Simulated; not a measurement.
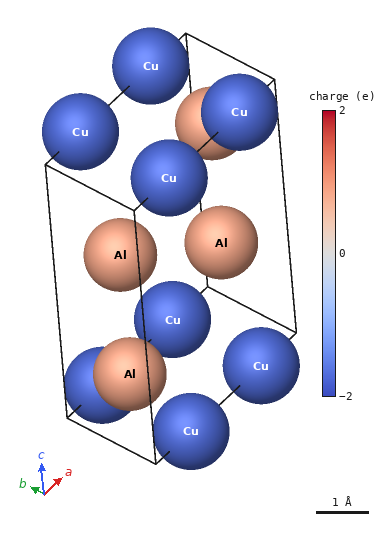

The structure above is drawn in spheres-only style and viewed slightly off an axis. The wireframe shows the cell (the run's own, in a reduced setting). The atoms of this Al₂Cu cell are coloured by their Bader charge.

Results below were computed with DFT PBEsol, scalar-relativistic, plane waves, PAW; the settings were cutoff 420 eV, k-points about 0.17 Å⁻¹ apart, Gaussian smearing of 0.1 eV, no spin polarisation.

What do the colours say about charge transfer?

Answer. Most positive: Al; most negative: Cu. Charges: about Al +0.8 e; Cu -1.7 e.

Its origin is a structure as deposited in the Crystallography Open Database. Earlier steps of the study, as a rule a relaxation of our own, may have changed the cell and positions, so they can lie some per cent off the listed ones. It was run through an electronic-structure code as a DFT input.

The PBEsol single point behind this (6 atoms in its input) took 86 s of wall time on one thread of Intel Xeon Platinum 8488C (Sapphire Rapids), with a peak memory of 0.66 GiB. The host was shared with other jobs. The program was a development build.
